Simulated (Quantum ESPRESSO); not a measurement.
**Band-structure run of Cd2TeSe (part 2 of 2)**

Cd2TeSe (P-4m2, 4 atoms in the cell); Kohn-Sham DFT of a periodic cell, r2SCAN, SG15 PBE 1.2, no spin polarisation (Quantum ESPRESSO 7.5); cutoff 952.4 eV, 5×5×3 k-mesh, fermi-dirac of 0.05 eV. The structure derives from a Materials Project entry.

Geometry of the input (Å; fractional positions):
```
4.4999  0.0000  0.0000
0.0000  4.4999  0.0000
0.0000  0.0000  6.3264
Te 0.0000  0.0000  0.5000
Cd 0.0000  0.5000  0.2323
Cd 0.5000  0.0000  0.7677
Se 0.5000  0.5000  0.0000
```

### Output, continued
```
          k = 0.0000 0.3763 0.0000 (  8546 PWs)   bands (ev):

   -97.6991 -97.6991 -57.6624 -57.6623 -57.6566 -57.6565 -57.6467 -57.6466
   -28.0186 -28.0184 -28.0137 -27.9971 -27.9821  -5.5669  -3.8564  -1.0467
    -1.0273  -0.9878  -0.9790  -0.8334  -0.8251  -0.8189  -0.8004  -0.7442
    -0.4409   3.3049   4.0749   4.8329   5.6758   5.9306   6.8499  10.3418
    11.1198  12.4781  13.0973  13.5280  13.7700  14.4777  14.7020  16.2062
    16.5617  17.1543

          k = 0.0000 0.3763 0.2231 (  8562 PWs)   bands (ev):

   -97.6991 -97.6991 -57.6624 -57.6623 -57.6566 -57.6565 -57.6467 -57.6466
   -28.0186 -28.0184 -28.0137 -27.9971 -27.9821  -5.5629  -3.8556  -1.0468
    -1.0406  -1.0091  -1.0090  -0.8155  -0.8001  -0.7999  -0.7892  -0.6541
    -0.4746   2.9437   3.3819   5.8071   6.0053   6.4458   6.7940   9.4937
    10.3862  12.8334  13.4605  13.5000  13.9575  14.2275  14.9268  16.4816
    17.2072  17.6456

          k = 0.0000 0.3763-0.2231 (  8562 PWs)   bands (ev):

   -97.6991 -97.6991 -57.6624 -57.6623 -57.6566 -57.6565 -57.6467 -57.6466
   -28.0186 -28.0184 -28.0137 -27.9971 -27.9821  -5.5629  -3.8556  -1.0468
    -1.0406  -1.0091  -1.0090  -0.8155  -0.8001  -0.7999  -0.7892  -0.6541
    -0.4746   2.9437   3.3819   5.8071   6.0053   6.4458   6.7940   9.4937
    10.3862  12.8334  13.4605  13.5000  13.9575  14.2275  14.9268  16.4816
    17.2072  17.6456

          k = 0.1882 0.0000 0.0000 (  8569 PWs)   bands (ev):

   -97.6991 -97.6991 -57.6624 -57.6624 -57.6566 -57.6565 -57.6467 -57.6466
   -28.0185 -28.0183 -28.0139 -27.9976 -27.9820  -5.6418  -3.9220  -1.0906
    -1.0725  -1.0321  -0.9615  -0.9285  -0.8751  -0.8139  -0.8072  -0.7787
    -0.3612   3.1551   4.7877   5.5065   5.6879   6.7008   7.1175   9.2312
    10.7623  11.7707  12.6482  13.2277  13.5258  15.6391  16.0718  16.1595
    16.6202  17.1285

          k = 0.1882 0.0000 0.2231 (  8549 PWs)   bands (ev):

   -97.6991 -97.6991 -57.6624 -57.6624 -57.6566 -57.6565 -57.6467 -57.6466
   -28.0185 -28.0183 -28.0139 -27.9976 -27.9820  -5.6259  -3.9319  -1.0651
    -1.0603  -0.9946  -0.9759  -0.9108  -0.8694  -0.8119  -0.8023  -0.7787
    -0.5724   3.5018   4.5821   5.5156   5.7569   6.7278   6.7644   9.6823
    10.8090  11.8936  12.8463  13.5814  13.6848  14.1026  14.9985  16.3117
    16.9201  17.2131

          k = 0.1882 0.0000-0.2231 (  8549 PWs)   bands (ev):

   -97.6991 -97.6991 -57.6624 -57.6624 -57.6566 -57.6565 -57.6467 -57.6466
   -28.0185 -28.0183 -28.0139 -27.9976 -27.9820  -5.6259  -3.9319  -1.0651
    -1.0603  -0.9946  -0.9759  -0.9108  -0.8694  -0.8119  -0.8023  -0.7787
    -0.5724   3.5018   4.5821   5.5156   5.7569   6.7278   6.7644   9.6823
    10.8090  11.8936  12.8463  13.5814  13.6848  14.1026  14.9985  16.3117
    16.9201  17.2131

          k = 0.1882 0.1882 0.0000 (  8538 PWs)   bands (ev):

   -97.6991 -97.6991 -57.6624 -57.6623 -57.6566 -57.6565 -57.6467 -57.6466
   -28.0185 -28.0185 -28.0138 -27.9973 -27.9820  -5.5999  -3.8799  -1.0471
    -1.0402  -0.9980  -0.9511  -0.9500  -0.8493  -0.8182  -0.7972  -0.7938
    -0.3317   3.1910   4.8672   4.9549   5.3515   6.4355   6.4794  10.0351
    11.5793  11.7761  12.1963  14.1144  14.1240  14.2025  14.9393  15.1943
    17.6714  18.3724

          k = 0.1882 0.1882 0.2231 (  8549 PWs)   bands (ev):

   -97.6991 -97.6991 -57.6624 -57.6623 -57.6566 -57.6565 -57.6467 -57.6466
   -28.0185 -28.0185 -28.0138 -27.9973 -27.9820  -5.5890  -3.8854  -1.0527
    -1.0363  -0.9932  -0.9781  -0.8588  -0.8447  -0.8189  -0.7939  -0.7656
    -0.5040   3.4247   4.2938   5.0196   5.8061   6.0676   6.7504  10.3135
    11.2716  12.3904  12.7756  13.2422  13.5590  13.8226  15.5126  16.1485
    16.4265  17.8517

          k = 0.1882 0.1882-0.2231 (  8549 PWs)   bands (ev):

   -97.6991 -97.6991 -57.6624 -57.6623 -57.6566 -57.6565 -57.6467 -57.6466
   -28.0185 -28.0185 -28.0138 -27.9973 -27.9820  -5.5890  -3.8854  -1.0527
    -1.0363  -0.9932  -0.9781  -0.8588  -0.8447  -0.8189  -0.7939  -0.7656
    -0.5040   3.4247   4.2938   5.0196   5.8061   6.0676   6.7504  10.3135
    11.2716  12.3904  12.7756  13.2422  13.5590  13.8226  15.5126  16.1485
    16.4265  17.8517

          k = 0.1882 0.3763 0.0000 (  8535 PWs)   bands (ev):

   -97.6991 -97.6991 -57.6624 -57.6623 -57.6566 -57.6565 -57.6467 -57.6466
   -28.0186 -28.0185 -28.0136 -27.9969 -27.9822  -5.5314  -3.8099  -1.0100
    -0.9954  -0.9684  -0.9554  -0.8821  -0.8421  -0.7966  -0.7871  -0.6923
    -0.4043   3.2625   3.9064   4.9572   5.4486   5.6848   6.1394  10.8419
    11.3785  11.6827  12.2194  13.3386  14.0745  15.3112  15.5290  16.3471
    16.7331  18.6236

          k = 0.1882 0.3763 0.2231 (  8553 PWs)   bands (ev):

   -97.6991 -97.6991 -57.6624 -57.6623 -57.6566 -57.6565 -57.6467 -57.6466
   -28.0186 -28.0185 -28.0136 -27.9969 -27.9822  -5.5287  -3.8098  -1.0257
    -1.0146  -0.9962  -0.9710  -0.8350  -0.8223  -0.7997  -0.7918  -0.5894
    -0.4203   3.0680   3.4346   5.0796   5.6877   6.1206   6.1869  10.4208
    10.9531  12.5523  12.7293  13.7298  14.4102  14.4573  14.9213  16.5684
    17.0592  18.1691

          k = 0.1882 0.3763-0.2231 (  8553 PWs)   bands (ev):

   -97.6991 -97.6991 -57.6624 -57.6623 -57.6566 -57.6565 -57.6467 -57.6466
   -28.0186 -28.0185 -28.0136 -27.9969 -27.9822  -5.5287  -3.8098  -1.0257
    -1.0146  -0.9962  -0.9710  -0.8350  -0.8223  -0.7997  -0.7918  -0.5894
    -0.4203   3.0680   3.4346   5.0796   5.6877   6.1206   6.1869  10.4208
    10.9531  12.5523  12.7293  13.7298  14.4102  14.4573  14.9213  16.5684
    17.0592  18.1691

          k = 0.1882-0.3763 0.0000 (  8535 PWs)   bands (ev):

   -97.6991 -97.6991 -57.6624 -57.6623 -57.6566 -57.6565 -57.6467 -57.6466
   -28.0186 -28.0185 -28.0136 -27.9969 -27.9822  -5.5314  -3.8099  -1.0100
    -0.9954  -0.9684  -0.9554  -0.8821  -0.8421  -0.7966  -0.7871  -0.6923
    -0.4043   3.2625   3.9064   4.9572   5.4486   5.6848   6.1394  10.8419
    11.3785  11.6827  12.2194  13.3386  14.0745  15.3112  15.5290  16.3471
    16.7331  18.6236

          k = 0.1882-0.3763 0.2231 (  8553 PWs)   bands (ev):

   -97.6991 -97.6991 -57.6624 -57.6623 -57.6566 -57.6565 -57.6467 -57.6466
   -28.0186 -28.0185 -28.0136 -27.9969 -27.9822  -5.5287  -3.8098  -1.0257
    -1.0146  -0.9962  -0.9710  -0.8350  -0.8223  -0.7997  -0.7918  -0.5894
    -0.4203   3.0680   3.4346   5.0796   5.6877   6.1206   6.1869  10.4208
    10.9531  12.5523  12.7293  13.7298  14.4102  14.4573  14.9213  16.5684
    17.0592  18.1691

          k = 0.1882-0.3763-0.2231 (  8553 PWs)   bands (ev):

   -97.6991 -97.6991 -57.6624 -57.6623 -57.6566 -57.6565 -57.6467 -57.6466
   -28.0186 -28.0185 -28.0136 -27.9969 -27.9822  -5.5287  -3.8098  -1.0257
    -1.0146  -0.9962  -0.9710  -0.8350  -0.8223  -0.7997  -0.7918  -0.5894
    -0.4203   3.0680   3.4346   5.0796   5.6877   6.1206   6.1869  10.4208
    10.9531  12.5523  12.7293  13.7298  14.4102  14.4573  14.9213  16.5684
    17.0592  18.1691

          k = 0.1882-0.1882 0.0000 (  8538 PWs)   bands (ev):

   -97.6991 -97.6991 -57.6624 -57.6623 -57.6566 -57.6565 -57.6467 -57.6466
   -28.0185 -28.0185 -28.0138 -27.9973 -27.9820  -5.5999  -3.8799  -1.0471
    -1.0402  -0.9980  -0.9511  -0.9500  -0.8493  -0.8182  -0.7972  -0.7938
    -0.3317   3.1910   4.8672   4.9549   5.3515   6.4355   6.4794  10.0351
    11.5793  11.7761  12.1963  14.1144  14.1240  14.2025  14.9393  15.1943
    17.6714  18.3724

          k = 0.1882-0.1882 0.2231 (  8549 PWs)   bands (ev):

   -97.6991 -97.6991 -57.6624 -57.6623 -57.6566 -57.6565 -57.6467 -57.6466
   -28.0185 -28.0185 -28.0138 -27.9973 -27.9820  -5.5890  -3.8854  -1.0527
    -1.0363  -0.9932  -0.9781  -0.8588  -0.8447  -0.8189  -0.7939  -0.7656
    -0.5040   3.4247   4.2938   5.0196   5.8061   6.0676   6.7504  10.3135
    11.2716  12.3904  12.7756  13.2422  13.5590  13.8226  15.5126  16.1485
    16.4265  17.8517

          k = 0.1882-0.1882-0.2231 (  8549 PWs)   bands (ev):

   -97.6991 -97.6991 -57.6624 -57.6623 -57.6566 -57.6565 -57.6467 -57.6466
   -28.0185 -28.0185 -28.0138 -27.9973 -27.9820  -5.5890  -3.8854  -1.0527
    -1.0363  -0.9932  -0.9781  -0.8588  -0.8447  -0.8189  -0.7939  -0.7656
    -0.5040   3.4247   4.2938   5.0196   5.8061   6.0676   6.7504  10.3135
    11.2716  12.3904  12.7756  13.2422  13.5590  13.8226  15.5126  16.1485
    16.4265  17.8517

          k = 0.3763 0.0000 0.0000 (  8546 PWs)   bands (ev):

   -97.6991 -97.6991 -57.6624 -57.6624 -57.6566 -57.6565 -57.6467 -57.6466
   -28.0186 -28.0184 -28.0137 -27.9971 -27.9821  -5.5669  -3.8564  -1.0467
    -1.0273  -0.9878  -0.9790  -0.8334  -0.8251  -0.8189  -0.8004  -0.7442
    -0.4409   3.3049   4.0749   4.8329   5.6758   5.9306   6.8499  10.3418
    11.1198  12.4781  13.0973  13.5280  13.7700  14.4777  14.7020  16.2062
    16.5617  17.1543

          k = 0.3763 0.0000 0.2231 (  8562 PWs)   bands (ev):

   -97.6991 -97.6991 -57.6624 -57.6624 -57.6566 -57.6565 -57.6467 -57.6466
   -28.0186 -28.0184 -28.0137 -27.9971 -27.9821  -5.5629  -3.8556  -1.0467
    -1.0406  -1.0091  -1.0090  -0.8155  -0.8001  -0.7999  -0.7893  -0.6541
    -0.4746   2.9437   3.3819   5.8071   6.0053   6.4458   6.7940   9.4937
    10.3862  12.8334  13.4605  13.5000  13.9575  14.2275  14.9268  16.4816
    17.2072  17.6456

          k = 0.3763 0.0000-0.2231 (  8562 PWs)   bands (ev):

   -97.6991 -97.6991 -57.6624 -57.6624 -57.6566 -57.6565 -57.6467 -57.6466
   -28.0186 -28.0184 -28.0137 -27.9971 -27.9821  -5.5629  -3.8556  -1.0467
    -1.0406  -1.0091  -1.0090  -0.8155  -0.8001  -0.7999  -0.7893  -0.6541
    -0.4746   2.9437   3.3819   5.8071   6.0053   6.4458   6.7940   9.4937
    10.3862  12.8334  13.4605  13.5000  13.9575  14.2275  14.9268  16.4816
    17.2072  17.6456

          k = 0.3763 0.1882 0.0000 (  8535 PWs)   bands (ev):

   -97.6991 -97.6991 -57.6624 -57.6624 -57.6566 -57.6565 -57.6467 -57.6466
   -28.0186 -28.0185 -28.0136 -27.9969 -27.9822  -5.5314  -3.8099  -1.0099
    -0.9954  -0.9684  -0.9554  -0.8821  -0.8421  -0.7966  -0.7871  -0.6923
    -0.4043   3.2625   3.9064   4.9572   5.4486   5.6848   6.1394  10.8419
    11.3785  11.6827  12.2194  13.3386  14.0745  15.3112  15.5290  16.3471
    16.7331  18.6237

          k = 0.3763 0.1882 0.2231 (  8553 PWs)   bands (ev):

   -97.6991 -97.6991 -57.6624 -57.6624 -57.6566 -57.6565 -57.6467 -57.6466
   -28.0186 -28.0185 -28.0136 -27.9969 -27.9822  -5.5287  -3.8098  -1.0257
    -1.0145  -0.9962  -0.9710  -0.8350  -0.8223  -0.7997  -0.7918  -0.5894
    -0.4203   3.0680   3.4346   5.0796   5.6877   6.1206   6.1869  10.4208
    10.9531  12.5523  12.7293  13.7298  14.4102  14.4573  14.9213  16.5684
    17.0592  18.1691

          k = 0.3763 0.1882-0.2231 (  8553 PWs)   bands (ev):

   -97.6991 -97.6991 -57.6624 -57.6624 -57.6566 -57.6565 -57.6467 -57.6466
   -28.0186 -28.0185 -28.0136 -27.9969 -27.9822  -5.5287  -3.8098  -1.0257
    -1.0145  -0.9962  -0.9710  -0.8350  -0.8223  -0.7997  -0.7918  -0.5894
    -0.4203   3.0680   3.4346   5.0796   5.6877   6.1206   6.1869  10.4208
    10.9531  12.5523  12.7293  13.7298  14.4101  14.4573  14.9213  16.5684
    17.0592  18.1691

          k = 0.3763 0.3763 0.0000 (  8554 PWs)   bands (ev):

   -97.6991 -97.6991 -57.6625 -57.6624 -57.6566 -57.6565 -57.6468 -57.6466
   -28.0186 -28.0186 -28.0134 -27.9964 -27.9823  -5.4733  -3.7345  -0.9559
    -0.9448  -0.9388  -0.9173  -0.9102  -0.8691  -0.7789  -0.7750  -0.5455
    -0.3711   3.0862   3.3398   5.1634   5.3033   5.5505   5.6252  10.5002
    10.7043  10.9422  11.0347  15.2070  15.4678  16.5198  16.6176  16.9004
    17.7315  19.2471

          k = 0.3763 0.3763 0.2231 (  8530 PWs)   bands (ev):

   -97.6991 -97.6991 -57.6624 -57.6624 -57.6566 -57.6565 -57.6468 -57.6466
   -28.0187 -28.0186 -28.0134 -27.9964 -27.9823  -5.4728  -3.7359  -0.9923
    -0.9696  -0.9685  -0.9203  -0.8566  -0.8472  -0.7952  -0.7902  -0.4722
    -0.3138   3.1505   3.2760   4.7102   5.0884   5.5270   5.6790  10.9783
    11.4695  11.7638  12.3772  13.8896  14.8935  15.3022  15.8936  16.5401
    16.7118  18.4253

          k = 0.3763 0.3763-0.2231 (  8530 PWs)   bands (ev):

   -97.6991 -97.6991 -57.6624 -57.6624 -57.6566 -57.6565 -57.6468 -57.6466
   -28.0187 -28.0186 -28.0134 -27.9964 -27.9823  -5.4728  -3.7359  -0.9923
    -0.9696  -0.9685  -0.9203  -0.8566  -0.8472  -0.7952  -0.7902  -0.4722
    -0.3138   3.1505   3.2760   4.7102   5.0884   5.5270   5.6790  10.9783
    11.4695  11.7638  12.3772  13.8896  14.8935  15.3022  15.8936  16.5401
    16.7118  18.4253

          k = 0.3763-0.3763 0.0000 (  8554 PWs)   bands (ev):

   -97.6991 -97.6991 -57.6625 -57.6624 -57.6566 -57.6565 -57.6468 -57.6466
   -28.0186 -28.0186 -28.0134 -27.9964 -27.9823  -5.4733  -3.7345  -0.9559
    -0.9448  -0.9388  -0.9173  -0.9102  -0.8691  -0.7789  -0.7750  -0.5455
    -0.3711   3.0862   3.3398   5.1634   5.3033   5.5505   5.6252  10.5002
    10.7043  10.9422  11.0347  15.2070  15.4678  16.5198  16.6176  16.9004
    17.7315  19.2471

          k = 0.3763-0.3763 0.2231 (  8530 PWs)   bands (ev):

   -97.6991 -97.6991 -57.6624 -57.6624 -57.6566 -57.6565 -57.6468 -57.6466
   -28.0187 -28.0186 -28.0134 -27.9964 -27.9823  -5.4728  -3.7359  -0.9923
    -0.9696  -0.9685  -0.9203  -0.8566  -0.8472  -0.7952  -0.7902  -0.4722
    -0.3138   3.1505   3.2760   4.7102   5.0884   5.5270   5.6790  10.9783
    11.4695  11.7638  12.3772  13.8896  14.8935  15.3022  15.8936  16.5401
    16.7118  18.4253

          k = 0.3763-0.3763-0.2231 (  8530 PWs)   bands (ev):

   -97.6991 -97.6991 -57.6624 -57.6624 -57.6566 -57.6565 -57.6468 -57.6466
   -28.0187 -28.0186 -28.0134 -27.9964 -27.9823  -5.4728  -3.7359  -0.9923
    -0.9696  -0.9685  -0.9203  -0.8566  -0.8472  -0.7952  -0.7902  -0.4722
    -0.3138   3.1505   3.2760   4.7102   5.0884   5.5270   5.6790  10.9783
    11.4695  11.7638  12.3772  13.8896  14.8935  15.3022  15.8936  16.5401
    16.7118  18.4253

          k = 0.3763-0.1882 0.0000 (  8535 PWs)   bands (ev):

   -97.6991 -97.6991 -57.6624 -57.6624 -57.6566 -57.6565 -57.6467 -57.6466
   -28.0186 -28.0185 -28.0136 -27.9969 -27.9822  -5.5314  -3.8099  -1.0099
    -0.9954  -0.9684  -0.9554  -0.8821  -0.8421  -0.7966  -0.7871  -0.6923
    -0.4043   3.2625   3.9064   4.9572   5.4486   5.6848   6.1394  10.8419
    11.3785  11.6827  12.2194  13.3386  14.0745  15.3112  15.5290  16.3471
    16.7331  18.6236

          k = 0.3763-0.1882 0.2231 (  8553 PWs)   bands (ev):

   -97.6991 -97.6991 -57.6624 -57.6624 -57.6566 -57.6565 -57.6467 -57.6466
   -28.0186 -28.0185 -28.0136 -27.9969 -27.9822  -5.5287  -3.8098  -1.0257
    -1.0145  -0.9962  -0.9710  -0.8350  -0.8223  -0.7997  -0.7918  -0.5894
    -0.4203   3.0680   3.4346   5.0796   5.6877   6.1206   6.1869  10.4208
    10.9531  12.5523  12.7293  13.7298  14.4101  14.4573  14.9213  16.5684
    17.0592  18.1691

          k = 0.3763-0.1882-0.2231 (  8553 PWs)   bands (ev):

   -97.6991 -97.6991 -57.6624 -57.6624 -57.6566 -57.6565 -57.6467 -57.6466
   -28.0186 -28.0185 -28.0136 -27.9969 -27.9822  -5.5287  -3.8098  -1.0257
    -1.0145  -0.9962  -0.9710  -0.8350  -0.8223  -0.7997  -0.7918  -0.5894
    -0.4203   3.0680   3.4346   5.0796   5.6877   6.1206   6.1869  10.4208
    10.9531  12.5523  12.7293  13.7298  14.4102  14.4573  14.9213  16.5684
    17.0592  18.1691

     the Fermi energy is     7.6067 ev

!    total energy              =    -814.74752492 Ry
     estimated scf accuracy    <          1.1E-09 Ry
     smearing contrib. (-TS)   =      -0.00000174 Ry
     internal energy E=F+TS    =    -814.74752317 Ry

     The total energy is F=E-TS. E is the sum of the following terms:
     one-electron contribution =    -541.07443703 Ry
     hartree contribution      =     274.60933635 Ry
     xc contribution           =     -77.40293187 Ry
     ewald contribution        =    -470.87949062 Ry

     convergence has been achieved in  11 iterations

     Forces acting on atoms (cartesian axes, Ry/au):

     atom    1 type  1   force =    -0.00000001    0.00000043    0.00000508
     atom    2 type  2   force =    -0.00000005   -0.00000010    0.00164371
     atom    3 type  2   force =     0.00000001   -0.00000018   -0.00164708
     atom    4 type  3   force =     0.00000006   -0.00000015   -0.00000170

     Total force =     0.002327     Total SCF correction =     0.000058

     Computing stress (Cartesian axis) and pressure

          total   stress  (Ry/bohr**3)                   (kbar)     P=       -2.92
  -0.00001914   0.00000000  -0.00000000           -2.82        0.00       -0.00
   0.00000000  -0.00001914  -0.00000000            0.00       -2.82       -0.00
  -0.00000000  -0.00000000  -0.00002118           -0.00       -0.00       -3.12

=------------------------------------------------------------------------------=
   JOB DONE.
=------------------------------------------------------------------------------=
```

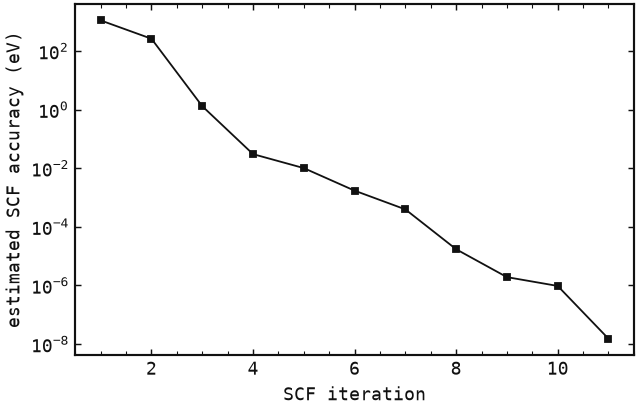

**Figure 1.** Convergence of the self-consistent field: estimated SCF accuracy against the iteration. The field takes 11 iterations in all.

Run time: the r2SCAN band structure behind this (4 atoms in its input) took 7.2 min on 2 MPI ranks of Intel Xeon 6975P-C (Granite Rapids). The host was shared, so the time is rough.
